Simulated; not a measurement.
Here is a crystal structure:

```yaml
crystal:
  lattice:
    - [5.67062, 0.00000, 0.00000]
    - [0.00000, 5.67062, 0.00000]
    - [0.00000, 0.00000, 5.67062]
  atoms:
    - { symbol: Zn, position: [0.00000, 0.00000, 0.00000] }
    - { symbol: Se, position: [0.25000, 0.25000, 0.25000] }
    - { symbol: Zn, position: [0.00000, 0.50000, 0.50000] }
    - { symbol: Se, position: [0.25000, 0.75000, 0.75000] }
    - { symbol: Zn, position: [0.50000, 0.00000, 0.50000] }
    - { symbol: Se, position: [0.75000, 0.25000, 0.75000] }
    - { symbol: Zn, position: [0.50000, 0.50000, 0.00000] }
    - { symbol: Se, position: [0.75000, 0.75000, 0.25000] }
```

**Say what kind of structure these coordinates give.**

Its composition is ZnSe. The lattice is face-centred cubic and the space group F-43m (No. 216). The prototype is zinc blende (sphalerite type). In the cell are 4 Zn, 4 Se, which makes 4 formula units. The polyhedra are ZnSe4 tetrahedra; they share corners. The neighbours of Zn are four Se in a tetrahedral arrangement at 2.46 Å. Each Se atom is coordinated by four Zn in a tetrahedral arrangement at 2.46 Å. The bonds build a three-dimensional framework.

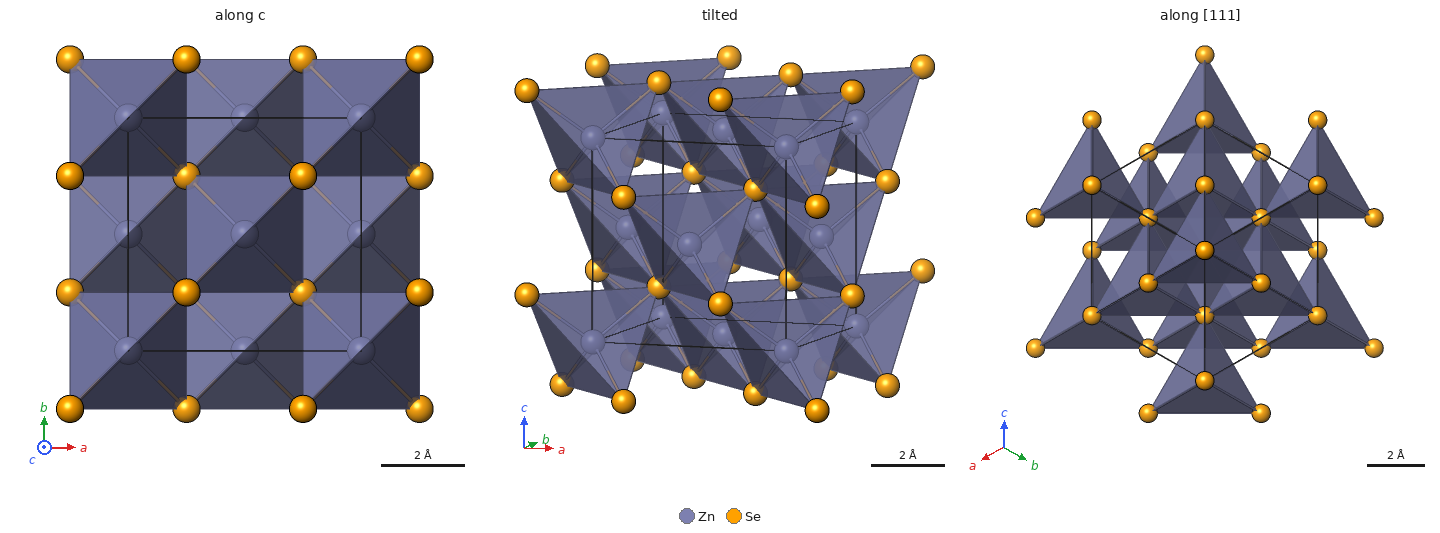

Shown here is a polyhedral view of the crystal, taken along the c axis, slightly off an axis and along [111]. Lines trace the edges of the conventional unit cell. A few atoms beyond the faces are included. Colours: zinc blue, selenium orange.

Starting structure: a structure as deposited in the Crystallography Open Database. It was relaxed with the program, DFT PBE, scalar-relativistic, plane waves, PAW under a constraint or pressure on the cell, so some stress remains.

A run of the PBE cell relaxation behind this (2 atoms in its input) needed 10 s (wall time) on one thread of Arm Neoverse V2, with a peak memory of 0.33 GiB. Launch command: `dft run input.yaml --threads 1 --pin off --max-ram 3072MiB --backend cpu --events-out ev --progress --plain --runs-dir out`. The host was shared, and the program was a development build.
